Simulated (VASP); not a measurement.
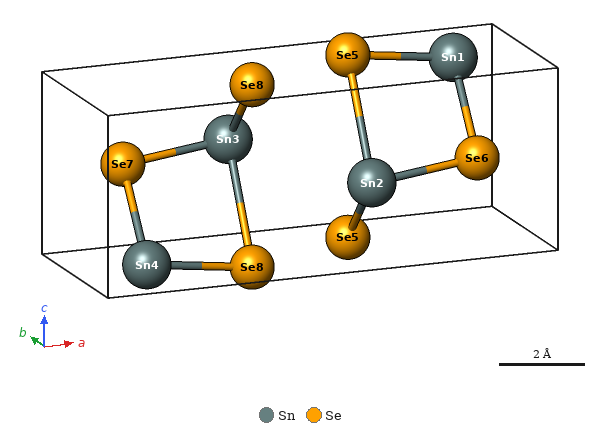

**Figure 1.** The input geometry (ball-and-stick view of the cell of the calculation, seen slightly off an axis; atoms are numbered from 1 in the order of the input).

## Geometry relaxation of SnSe (part 1 of 4)

- system: SnSe (Pnma, 8 atoms in the cell)
- method: Kohn-Sham DFT of a periodic cell, BLYP with D3, VASP PAW PBE potentials, recommended (VASP 6.6.1)

The structure derives from an entry of the Crystallography Open Database. The run did not end well.

**INCAR**
```
SYSTEM = SnSe
AGGAC = 1.0
AGGAX = 1.0
ALDAC = 0.0
ALDAX = 1.0
ALGO = Normal
EDIFF = 1E-6
EDIFFG = -0.01
ENCUT = 600
GGA = B5
IBRION = 2
ISIF = 3
ISMEAR = -1
IVDW = 11
LASPH = .TRUE.
LCHARG = .FALSE.
LREAL = .FALSE.
LWAVE = .FALSE.
NELM = 60
NSW = 40
PREC = Accurate
SIGMA = 0.05
VDW_S6 = 1.0
VDW_S8 = 1.682
VDW_SR = 1.094
VDW_SR8 = 1.0
```

**KPOINTS**
```
k-points
0
G
  3 6 6
  0 0 0
```

**POSCAR**
```
SnSe
1.0
   11.4200000000      0.0000000000      0.0000000000
    0.0000000000      4.1900000000      0.0000000000
    0.0000000000      0.0000000000      4.4600000000
Sn Se
4 4
Direct
    0.8770000000      0.7500000000      0.9090000000
    0.6230000000      0.2500000000      0.4090000000
    0.3770000000      0.7500000000      0.5910000000
    0.1230000000      0.2500000000      0.0910000000
    0.6430000000      0.7500000000      0.9840000000
    0.8570000000      0.2500000000      0.4840000000
    0.1430000000      0.7500000000      0.5160000000
    0.3570000000      0.2500000000      0.0160000000
```

Launched with:
```bash
cat potpaw_PBE.64/Sn_d/POTCAR potpaw_PBE.64/Se/POTCAR > POTCAR
mpirun -np 1 vasp_std > vasp.out
```

**OSZICAR**
```
N       E                     dE             d eps       ncg     rms          rms(c)
DAV:   1     0.940170643174E+03    0.94017E+03   -0.40088E+04  3288   0.235E+03
DAV:   2     0.135586155506E+03   -0.80458E+03   -0.78287E+03  3072   0.673E+02
DAV:   3    -0.178144621369E+02   -0.15340E+03   -0.14695E+03  3680   0.221E+02
DAV:   4    -0.283160470512E+02   -0.10502E+02   -0.10340E+02  3608   0.577E+01
DAV:   5    -0.286873939304E+02   -0.37135E+00   -0.37070E+00  3704   0.116E+01    0.657E+00
DAV:   6    -0.276368969363E+02    0.10505E+01   -0.23057E+00  4200   0.739E+00    0.409E+00
DAV:   7    -0.276464731839E+02   -0.95762E-02   -0.74479E-01  3960   0.304E+00    0.179E+00
DAV:   8    -0.276499700551E+02   -0.34969E-02   -0.61164E-02  4000   0.165E+00    0.402E-01
DAV:   9    -0.276507719426E+02   -0.80189E-03   -0.10607E-02  3896   0.660E-01    0.115E-01
DAV:  10    -0.276509662609E+02   -0.19432E-03   -0.11549E-03  3800   0.167E-01    0.664E-02
DAV:  11    -0.276510544835E+02   -0.88223E-04   -0.26960E-04  4224   0.970E-02    0.180E-02
DAV:  12    -0.276510435965E+02    0.10887E-04   -0.35311E-05  3808   0.344E-02    0.611E-03
DAV:  13    -0.276510445065E+02   -0.90997E-06   -0.65830E-06  2960   0.111E-02
   1 F= -.31075692E+02 E0= -.31075671E+02  d E =-.310757E+02
       N       E                     dE             d eps       ncg     rms          rms(c)
DAV:   1    -0.372773968783E+02   -0.96264E+01   -0.26053E+02  3968   0.175E+02    0.168E+01
DAV:   2    -0.300760192561E+02    0.72014E+01   -0.17456E+01  3584   0.392E+01    0.732E+00
DAV:   3    -0.282809694049E+02    0.17950E+01   -0.67156E+00  3976   0.208E+01    0.140E+00
DAV:   4    -0.282048302926E+02    0.76139E-01   -0.29380E-01  3544   0.340E+00    0.682E-01
DAV:   5    -0.281870927131E+02    0.17738E-01   -0.33166E-02  3840   0.107E+00    0.337E-01
DAV:   6    -0.281844717426E+02    0.26210E-02   -0.77555E-03  3992   0.508E-01    0.155E-01
DAV:   7    -0.281841430431E+02    0.32870E-03   -0.60175E-04  3696   0.148E-01    0.493E-02
DAV:   8    -0.281841085460E+02    0.34497E-04   -0.21801E-04  3856   0.119E-01    0.146E-02
DAV:   9    -0.281841091422E+02   -0.59624E-06   -0.17718E-05  3784   0.234E-02    0.552E-03
DAV:  10    -0.281841095976E+02   -0.45535E-06   -0.24922E-06  2448   0.107E-02
   2 F= -.31510679E+02 E0= -.31510666E+02  d E =-.434986E+00
       N       E                     dE             d eps       ncg     rms          rms(c)
DAV:   1    -0.294010730487E+02   -0.12170E+01   -0.33403E+01  3912   0.552E+01    0.634E+00
DAV:   2    -0.283627231755E+02    0.10383E+01   -0.23197E+00  3664   0.140E+01    0.270E+00
DAV:   3    -0.281273833680E+02    0.23534E+00   -0.85706E-01  3952   0.758E+00    0.587E-01
DAV:   4    -0.281155818100E+02    0.11802E-01   -0.39357E-02  3744   0.117E+00    0.263E-01
DAV:   5    -0.281134336905E+02    0.21481E-02   -0.49995E-03  3512   0.421E-01    0.135E-01
DAV:   6    -0.281131485181E+02    0.28517E-03   -0.14127E-03  4016   0.251E-01    0.527E-02
DAV:   7    -0.281131257404E+02    0.22778E-04   -0.90450E-05  3896   0.692E-02    0.176E-02
DAV:   8    -0.281131231663E+02    0.25740E-05   -0.24996E-05  3768   0.377E-02    0.460E-03
DAV:   9    -0.281131240897E+02   -0.92332E-06   -0.19125E-06  2416   0.876E-03
   3 F= -.31487643E+02 E0= -.31487632E+02  d E =-.411950E+00
       N       E                     dE             d eps       ncg     rms          rms(c)
DAV:   1    -0.286856844644E+02   -0.57256E+00   -0.12270E+01  3856   0.306E+01    0.408E+00
DAV:   2    -0.282665042943E+02    0.41918E+00   -0.95005E-01  3824   0.881E+00    0.169E+00
DAV:   3    -0.281770515213E+02    0.89453E-01   -0.30992E-01  3960   0.467E+00    0.425E-01
DAV:   4    -0.281724104076E+02    0.46411E-02   -0.16510E-02  3712   0.791E-01    0.173E-01
DAV:   5    -0.281717360842E+02    0.67432E-03   -0.22224E-03  3592   0.275E-01    0.905E-02
DAV:   6    -0.281716937838E+02    0.42300E-04   -0.57289E-04  4032   0.168E-01    0.309E-02
DAV:   7    -0.281716902797E+02    0.35040E-05   -0.43223E-05  3768   0.521E-02    0.103E-02
DAV:   8    -0.281716821374E+02    0.81424E-05   -0.10371E-05  3504   0.204E-02    0.297E-03
DAV:   9    -0.281716819099E+02    0.22750E-06   -0.74114E-07  1936   0.616E-03
   4 F= -.31532293E+02 E0= -.31532282E+02  d E =-.456601E+00
       N       E                     dE             d eps       ncg     rms          rms(c)
DAV:   1    -0.281741450532E+02   -0.24629E-02   -0.17053E-01  3912   0.376E+00    0.469E-01
DAV:   2    -0.281685808458E+02    0.55642E-02   -0.12451E-02  3760   0.103E+00    0.197E-01
DAV:   3    -0.281673512537E+02    0.12296E-02   -0.44216E-03  3960   0.556E-01    0.462E-02
DAV:   4    -0.281672745835E+02    0.76670E-04   -0.22848E-04  3504   0.918E-02    0.199E-02
DAV:   5    -0.281672601165E+02    0.14467E-04   -0.30674E-05  3648   0.350E-02    0.102E-02
DAV:   6    -0.281672567912E+02    0.33253E-05   -0.78853E-06  3568   0.214E-02    0.357E-03
DAV:   7    -0.281672562758E+02    0.51542E-06   -0.59254E-07  1808   0.675E-03
   5 F= -.31532723E+02 E0= -.31532712E+02  d E =-.457030E+00
       N       E                     dE             d eps       ncg     rms          rms(c)
DAV:   1    -0.286501037702E+02   -0.48285E+00   -0.30897E+01  4304   0.392E+01    0.371E+00
DAV:   2    -0.283191828893E+02    0.33092E+00   -0.12489E+00  3744   0.946E+00    0.163E+00
DAV:   3    -0.282328604070E+02    0.86322E-01   -0.36093E-01  3936   0.473E+00    0.367E-01
DAV:   4    -0.282301672284E+02    0.26932E-02   -0.17544E-02  3624   0.916E-01    0.201E-01
DAV:   5    -0.282287270453E+02    0.14402E-02   -0.20286E-03  4360   0.224E-01    0.847E-02
DAV:   6    -0.282285968972E+02    0.13015E-03   -0.29252E-04  3928   0.117E-01    0.304E-02
DAV:   7    -0.282285838825E+02    0.13015E-04   -0.30463E-05  3704   0.309E-02    0.112E-02
DAV:   8    -0.282285845466E+02   -0.66409E-06   -0.10954E-05  3232   0.179E-02    0.294E-03
DAV:   9    -0.282285853795E+02   -0.83286E-06   -0.10467E-06  2056   0.593E-03
   6 F= -.31613574E+02 E0= -.31613570E+02  d E =-.808515E-01
       N       E                     dE             d eps       ncg     rms          rms(c)
DAV:   1    -0.285662602125E+02   -0.33768E+00   -0.22294E+01  4296   0.327E+01    0.316E+00
DAV:   2    -0.283255265307E+02    0.24073E+00   -0.90036E-01  3752   0.795E+00    0.138E+00
DAV:   3    -0.282635175372E+02    0.62009E-01   -0.25998E-01  3912   0.400E+00    0.318E-01
DAV:   4    -0.282615051166E+02    0.20124E-02   -0.12740E-02  3648   0.785E-01    0.175E-01
DAV:   5    -0.282604739655E+02    0.10312E-02   -0.14653E-03  4280   0.188E-01    0.735E-02
DAV:   6    -0.282603783971E+02    0.95568E-04   -0.22142E-04  3952   0.983E-02    0.266E-02
DAV:   7    -0.282603683287E+02    0.10068E-04   -0.23230E-05  3672   0.265E-02    0.967E-03
DAV:   8    -0.282603691061E+02   -0.77738E-06   -0.84699E-06  3128   0.154E-02
   7 F= -.31632671E+02 E0= -.31632669E+02  d E =-.999481E-01
       N       E                     dE             d eps       ncg     rms          rms(c)
DAV:   1    -0.282897849389E+02   -0.29417E-01   -0.50284E+00  3360   0.950E+00    0.696E-01
```

**Parts of OUTCAR**
```
SYSTEM = SnSe
   EDIFF = 1E-6
   EDIFFG = -0.01
   ENCUT = 600
   GGA = B5
   IBRION = 2
   ISIF = 3
   ISMEAR = -1
   IVDW = 11
   LASPH = .TRUE.
   LREAL = .FALSE.
   NELM = 60
   NSW = 40
   PREC = Accurate
   VDW_S6 = 1.0
   VDW_S8 = 1.682
   VDW_SR = 1.094
   VDW_SR8 = 1.0
     VDW_S6 = 1
     VDW_S8 = 1.682
     VDW_SR = 1.094
     VDW_SR8 = 1
 IVDW          = 11
 VDW_S6        =  1.00000000  s6, scaling of the dipole-dipole dispersion
 VDW_S8        =  1.68200000  s8, scaling of the dipole-quadrupole dispersion
 VDW_RADIUS    = 50.20216178  two-body interaction cutoff (in Angstroms)
 VDW_CNRADIUS  = 21.16708996  CN, coordination number cutoff (in Angstroms)

 ion  position               nearest neighbor table
   1  0.877  0.750  0.909-   5 2.69   6 2.83   6 2.83   4 3.60   4 3.60
   2  0.623  0.250  0.409-   6 2.69   5 2.83   5 2.83   3 3.60   3 3.60
   3  0.377  0.750  0.591-   7 2.69   8 2.83   8 2.83   2 3.60   2 3.60
   4  0.123  0.250  0.091-   8 2.69   7 2.83   7 2.83   1 3.60   1 3.60
   5  0.643  0.750  0.984-   1 2.69   2 2.83   2 2.83
   6  0.857  0.250  0.484-   2 2.69   1 2.83   1 2.83
   7  0.143  0.750  0.516-   3 2.69   4 2.83   4 2.83
   8  0.357  0.250  0.016-   4 2.69   3 2.83   3 2.83

  LATTYP: Found a simple orthorhombic cell.
 ALAT       =     4.1900000000
 B/A-ratio  =     1.0644391408
 C/A-ratio  =     2.7255369928

  Lattice vectors:

 A1 = (   0.0000000000,   4.1900000000,   0.0000000000)
 A2 = (   0.0000000000,   0.0000000000,   4.4600000000)
 A3 = (  11.4200000000,   0.0000000000,   0.0000000000)

Analysis of symmetry for initial positions (statically):
=====================================================================
 Subroutine PRICEL returns:
 Original cell was already a primitive cell.

 Routine SETGRP: Setting up the symmetry group for a
 simple orthorhombic supercell.

 Subroutine GETGRP returns: Found  8 space group operations
 (whereof  2 operations were pure point group operations)
 out of a pool of  8 trial point group operations.

The static configuration has the point symmetry S_2 .
 The point group associated with its full space group is D_2h.

Analysis of symmetry for dynamics (positions and initial velocities):
=====================================================================
 Subroutine PRICEL returns:
 Original cell was already a primitive cell.

 Routine SETGRP: Setting up the symmetry group for a
 simple orthorhombic supercell.

 Subroutine GETGRP returns: Found  8 space group operations
 (whereof  2 operations were pure point group operations)
 out of a pool of  8 trial point group operations.

The dynamic configuration has the point symmetry S_2 .
 The point group associated with its full space group is D_2h.

 Subroutine INISYM returns: Found  8 space group operations
 (whereof  2 operations are pure point group operations),
 and found     1 'primitive' translations

----------------------------------------------------------------------------------------

                                     Primitive cell

  volume of cell :     213.4101

  direct lattice vectors                    reciprocal lattice vectors
    11.420000000  0.000000000  0.000000000     0.087565674  0.000000000  0.000000000
     0.000000000  4.190000000  0.000000000     0.000000000  0.238663484  0.000000000
     0.000000000  0.000000000  4.460000000     0.000000000  0.000000000  0.224215247

  length of vectors
    11.420000000  4.190000000  4.460000000     0.087565674  0.238663484  0.224215247

  position of ions in fractional coordinates (direct lattice)
     0.877000000  0.750000000  0.909000000
     0.623000000  0.250000000  0.409000000
     0.377000000  0.750000000  0.591000000
     0.123000000  0.250000000  0.091000000
     0.643000000  0.750000000  0.984000000
     0.857000000  0.250000000  0.484000000
     0.143000000  0.750000000  0.516000000
     0.357000000  0.250000000  0.016000000

  ion indices of the primitive-cell ions
   primitive index   ion index
                 1           1
                 2           2
                 3           3
                 4           4
                 5           5
                 6           6
                 7           7
                 8           8

----------------------------------------------------------------------------------------

 KPOINTS: k-points

Automatic generation of k-mesh.
 Grid dimensions read from file:
 generate k-points for:    3    6    6

 Generating k-lattice:

  Cartesian coordinates                     Fractional coordinates (reciprocal lattice)
     0.029188558  0.000000000  0.000000000     0.333333333  0.000000000  0.000000000
     0.000000000  0.039777247  0.000000000     0.000000000  0.166666667  0.000000000
     0.000000000  0.000000000  0.037369208     0.000000000  0.000000000  0.166666667

  Length of vectors
     0.029188558  0.039777247  0.037369208

  Shift w.r.t. Gamma in fractional coordinates (k-lattice)
     0.000000000  0.000000000  0.000000000

 Subroutine IBZKPT returns following result:
 ===========================================

 Found     32 irreducible k-points:

 Following reciprocal coordinates:
            Coordinates               Weight
  0.000000  0.000000  0.000000      1.000000
  0.333333  0.000000  0.000000      2.000000
  0.000000  0.166667  0.000000      2.000000
  0.333333  0.166667  0.000000      4.000000
  0.000000  0.333333  0.000000      2.000000
  0.333333  0.333333  0.000000      4.000000
  0.000000  0.500000  0.000000      1.000000
  0.333333  0.500000  0.000000      2.000000
  0.000000  0.000000  0.166667      2.000000
  0.333333  0.000000  0.166667      4.000000
  0.000000  0.166667  0.166667      4.000000
  0.333333  0.166667  0.166667      8.000000
  0.000000  0.333333  0.166667      4.000000
  0.333333  0.333333  0.166667      8.000000
  0.000000  0.500000  0.166667      2.000000
  0.333333  0.500000  0.166667      4.000000
  0.000000  0.000000  0.333333      2.000000
  0.333333  0.000000  0.333333      4.000000
  0.000000  0.166667  0.333333      4.000000
  0.333333  0.166667  0.333333      8.000000
  0.000000  0.333333  0.333333      4.000000
  0.333333  0.333333  0.333333      8.000000
  0.000000  0.500000  0.333333      2.000000
  0.333333  0.500000  0.333333      4.000000
 [... further k-points ...]
   k-points           NKPTS =     32   k-points in BZ     NKDIM =     32   number of bands    NBANDS=     48
   number of dos      NEDOS =    301   number of ions     NIONS =      8
   total plane-waves  NPLWV = 124416
   dimension x,y,z NGX =    96 NGY =   36 NGZ =   36
   dimension x,y,z NGXF=   192 NGYF=   72 NGZF=   72
   ions per type =               4   4
   NGX,Y,Z   is equivalent  to a cutoff of  13.98, 14.28, 13.42 a.u.
   NGXF,Y,Z  is equivalent  to a cutoff of  27.95, 28.57, 26.84 a.u.
 SYSTEM =  SnSe
   PREC   = accura    normal or accurate (medium, high low for compatibility)
   ISTART =      0    job   : 0-new  1-cont  2-samecut
   ICHARG =      2    charge: 1-file 2-atom 10-const
   ISPIN  =      1    spin polarized calculation?
   LNONCOLLINEAR =      F non collinear calculations
   LSORBIT =      F    spin-orbit coupling
   LASPH  =      T    aspherical Exc in radial PAW
   ENCUT  =  600.0 eV  44.10 Ry    6.64 a.u.  22.81  8.37  8.91*2*pi/ulx,y,z
   NELM   =     60;   NELMIN=  2; NELMDL= -5     # of ELM steps
   EDIFF  = 0.1E-05   stopping-criterion for ELM
   LREAL  =      F    real-space projection
   EDIFFG = -.1E-01   stopping-criterion for IOM
   NSW    =     40    number of steps for IOM
   IBRION =      2    ionic relax: 0-MD 1-quasi-New 2-CG
   NFREE  =      1    steps in history (QN), initial steepest desc. (CG)
   ISIF   =      3    stress and relaxation
   ISYM   =      2    0-nonsym 1-usesym 2-fastsym
   POTIM  = 0.5000    time-step for ionic-motion
   TEBEG  =    0.0;   TEEND  =   0.0 temperature during run
   PSTRESS=    0.0 pullay stress
   NELECT =      80.0000    total number of electrons
   NUPDOWN=      -1.0000    fix difference up-down
   EMIN   =  10.00;   EMAX   =-10.00  energy-range for DOS
   EFERMI =   0.00;   METHOD = LEGACY
   ISMEAR =    -1;   SIGMA  =   0.05  broadening in eV -4-tet -1-fermi 0-gaus
   EFERMI_NEDOS =   21; number of points for ismear=-14 and -15
   IALGO  =     38    algorithm
   IMIX   =      4    mixing-type and parameters
     AMIX     =   0.40;   BMIX     =  1.00
     AMIX_MAG =   1.60;   BMIX_MAG =  1.00
  volume/ion in A,a.u.               =      26.68       180.02
  Fermi-wavevector in a.u.,A,eV,Ry     =   1.180411  2.230653 18.957944  1.393370
  Thomas-Fermi vector in A             =   2.316704
   LORBIT       =      0    0 simple, 1 ext, 2 COOP (PROOUT), +10 PAW based schemes
   GGA     = B5    functional components
   LHFCALC =     F    Hartree Fock is set to
   AEXX    =    0.0000 exact exchange contribution
   IVDW    =    11    specifies the selected vdW correction
   LEPSILON=     F    determine dielectric tensor
   LRPA    =     F    only Hartree local field effects (RPA)
 conjugate gradient relaxation of ions
 non-spin polarized calculation
  energy-cutoff  :      600.00
  volume of cell :      213.41
 maximum number of plane-waves:      7152
 NGX is ok and might be reduce to    96
   NGX = 45   NGY = 17   NGZ = 17

--------------------------------------- Ionic step        1  -------------------------------------------

 number of electron      79.9999997 magnetization

 Free energy of the ion-electron system (eV)
  ---------------------------------------------------
  ext. energy  EPLUGINS =         0.00000000
  ---------------------------------------------------
  free energy    TOTEN  =       -27.65104451 eV

  energy without entropy =      -27.65100123  energy(sigma->0) =      -27.65102287

 E-fermi :   6.1866     XC(G=0):  -9.0939     alpha+bet :-10.7988

 val. band max:        5.8581354140   @ k =   0.0000   0.0000   0.3333
 cond. band min:       6.5123238144   @ k =   0.0000   0.3333   0.0000
 fundamental gap:      0.6541884004
 Fermi energy:         6.1866472520
```

Time and hardware: the BLYP+D3 cell relaxation behind this (8 atoms in its input) was stopped at its time limit after 56 min of wall time on one MPI rank of Intel Xeon Platinum 8375C (Ice Lake). The host was shared, so the time is rough.
